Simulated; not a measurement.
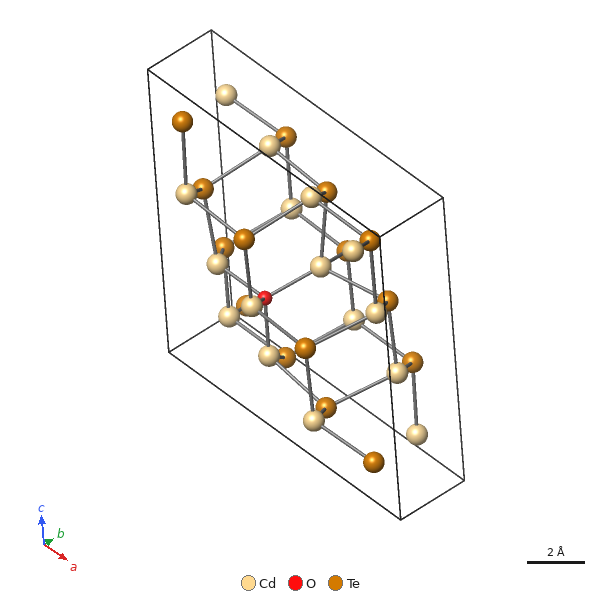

A ball-and-stick rendering, viewed slightly off an axis. Lines trace the edges of the supercell. The host is CdTe, in a cell of 32 sites, and the cell is neutral.

> What defect is present?

Oxygen on a tellurium site (a substitutional impurity). It is bonded to four Cd in a tetrahedral arrangement at about 2.3 Å.

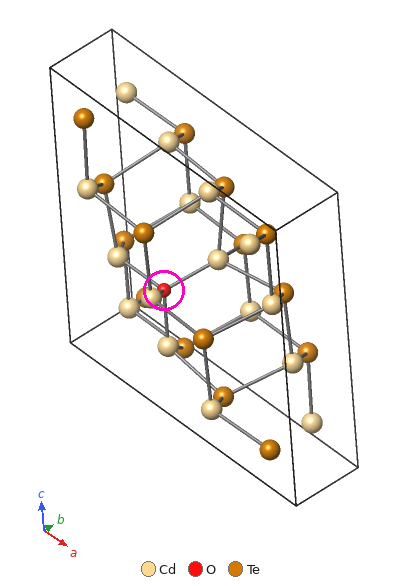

The same cell with a ring at the defect's site.

The atoms were relaxed in the host's cell with the program, DFT PBEsol, scalar-relativistic, plane waves, PAW.

The PBEsol relaxation behind this (32 atoms in its input) took 1.9 min of wall time on 8 threads of Arm Neoverse V2, with a peak memory of 3.5 GiB. The machine was shared, so the time is rough. The program was a development build.
